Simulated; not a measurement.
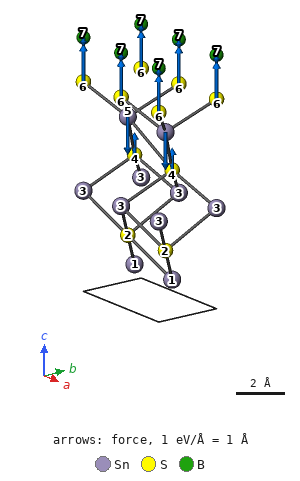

Starting geometry of a slab of composition Sn3BS3 (cut from the Fm-3m phase) with the computed forces as blue arrows. Style: ball-and-stick. Shown: the 2 × 1 repeat of the cell, outlined in the plane, without the vacuum, slightly off an axis.

Case: B put at a top S site. The slab is the (1 1 1) face of SnS with B on it. 3 atoms are held fixed.

All numbers below come from DFT PBEsol, scalar-relativistic, plane waves, PAW.

The input:
```yaml
crystal:
  lattice:
    - [4.0583734771, 0.0, 0.0]
    - [-2.0291867385, 3.5146545292, 0.0]
    - [0.0, 0.0, 27.2841201704]
  atoms:
    - { symbol: Sn, position: [0.3333333333, 0.6666666667, 0.3115365255] }
    - { symbol: S, position: [0.6666666667, 0.3333333333, 0.3722613729] }
    - { symbol: Sn, position: [0.0, 0.0, 0.4329862203] }
    - { symbol: S, position: [0.3333333333, 0.6666666667, 0.4835633831] }
    - { symbol: Sn, position: [0.6666666667, 0.3333333333, 0.5582874902] }
    - { symbol: S, position: [0.0, 0.0, 0.6040866196] }
    - { symbol: B, position: [0.0, 0.0, 0.6737241959], spin: 1.0 }
basis:
  ecutwfc: 420
kpoints:
  mp_grid: { grid: [9, 9, 1] }
hamiltonian:
  xc: pbesol
scf:
  occupations: { method: gaussian, width: 0.05 }
output:
  forces: true
  eigenvalues: true
  populations: true
  write_density: true
  write_potential: true
  elf: true
  volumetric_format: npy
magnetization:
  spin_polarized: true
relax:
  adjacent_minimum: "off"
  f_tol: 0.03
  max_steps: 70
  constraints: [{ sites: [0, 1, 2] }]
efield:
  axis: 3
  dipole_correction: true
  ramp_width: 0.04
```

Run as
```bash
dft run input.yaml --threads 2 --pin off --max-ram 5120MiB --backend cpu --events-out ev --progress --plain --runs-dir out
```

Q: What follows when this structure is relaxed?

A: It isn't relaxed: the largest force vector, on Sn atoms, is 1.65 eV/Å. The final displacements follow the starting forces only in part (cosine between the two patterns 0.64). S6 moves most: 0.33 Å along the normal (+c). Largest moves by element: S 0.33 Å, B 0.24 Å, Sn 0.05 Å. The cell doesn't change. Near-neighbour distances that change, for instance: S4–Sn5 3.106 → 2.887 Å, Sn5–S6 2.655 → 2.854 Å, Sn3–S4 2.719 → 2.883 Å, S6–B7 1.900 → 1.809 Å. Bond angles that change, for instance: Sn5–S6–Sn5 99.7° → 90.6°, S6–Sn5–S6 99.7° → 90.6°, Sn3–S4–Sn3 96.5° → 89.5°. Over 4 geometry steps the energy falls by 0.412 eV per cell of the calculation. The largest force component left free by the constraints goes from 1.6 to 0.001 eV/Å. The program noted that the starting moments weren't kept.

Limits of the set-up: the periodic images lie only 4.1 Å apart, so the values are limited by the cell's size.

The PBEsol relaxation behind this (7 atoms in its input) took 3.4 min (wall time) on 2 threads of Intel Xeon Platinum 8259CL (Skylake/Cascade Lake), with a peak memory of 0.84 GiB. The host was shared with other jobs. The program was a development build.
